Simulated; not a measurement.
# Al: what the fields show

Input file:

```
crystal:
  lattice:
    - [3.8492788677, 0.0, 0.0]
    - [0.0, 3.8492788677, 0.0]
    - [-1.9246394338, 0.0, 2.0859145648]
  atoms:
    - { symbol: Al, position: [0.0, 0.0, 0.0] }
    - { symbol: Al, position: [0.5, 0.5, 0.0] }
basis:
  ecutwfc: 500
kpoints:
  mp_grid: { grid: [9, 9, 16] }
hamiltonian:
  xc: r2scan
scf:
  occupations: { method: gaussian, width: 0.1 }
output:
  forces: true
  stress: true
  eigenvalues: true
  write_density: true
  write_potential: true
  elf: true
  volumetric_format: npy
relax:
  adjacent_minimum: "off"
  f_tol: 0.01
  max_steps: 50
  cell: { fix: [a, b, gamma], stress_tol: 0.1 }
```

Run with:

```sh
dft run input.yaml --threads 8 --pin off --max-ram 20480MiB --backend cpu --events-out ev --progress --plain --runs-dir out
```

The fields are those of the relaxed geometry.

Space group I4/mmm; a cell that goes back to a database of computed crystals (as listed there, or changed since), not necessarily the ambient phase; computed pressure about 3 GPa in this cell.

Theory: DFT r2SCAN, scalar-relativistic, plane waves, PAW.

Core electrons are frozen (PAW), and the valence fields are smoothed inside the atomic spheres.

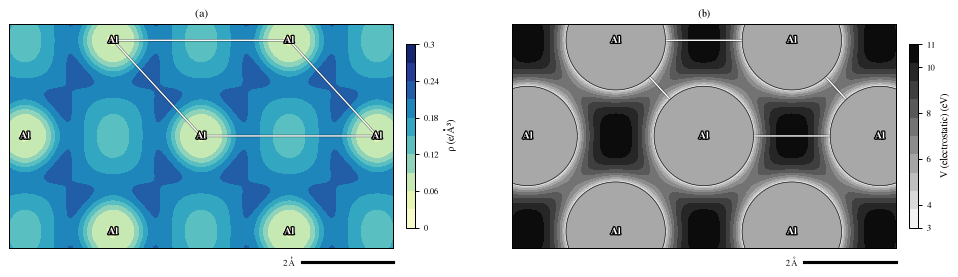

Figure 1. (a) valence charge density (pseudo); (b) electrostatic potential energy of an electron on the (010) plane of the calculation cell. Grey discs cover the atomic cores in the potential map.

### Describe what can be read from this map.

Atoms in the plane: Al. Al–Al (2.84 Å): the density is about 0.21 e/Å³ at the midpoint. Between the atoms the lowest density in this plane is 0.14 e/Å³. Outside the cores the potential energy rises away from the atoms and is highest about 1.9 Å from the nearest atoms; its zero is arbitrary.

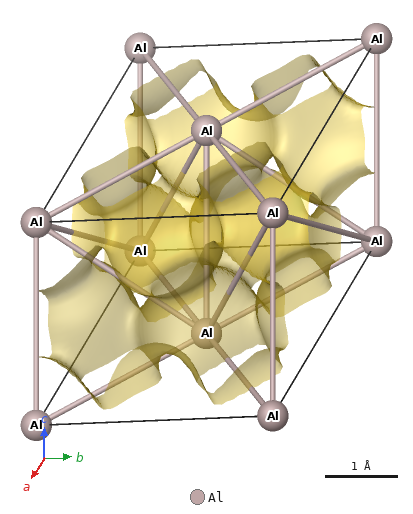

Figure 2. Isosurface of the ELF at 0.55 (yellow), seen at an oblique angle. Core shells and regions of very low density are left out. Sticks mark near contacts.

### Identify the bonds, lone pairs and shells in this picture.

The surface consists of one network that runs through the whole crystal, counted in one cell of 2 atoms. Any copies at cell faces, edges or corners count once. There are no localised bonds or lone pairs at this value. Profiles from the grid: Al–Al (2.72 Å): the ELF peaks at about 0.70 between the atoms. Al–Al (2.84 Å): the ELF is about 0.60 at the midpoint.

### Does the calculation make it a metal, or give it a gap?

It is metallic or semimetallic at this level of theory: no gap opens.

Cost: the r2SCAN cell relaxation behind this (2 atoms in its input) took 10 s on 8 threads of Arm Neoverse N1, with a peak memory of 0.56 GiB. The host was shared, and the program was a development build.
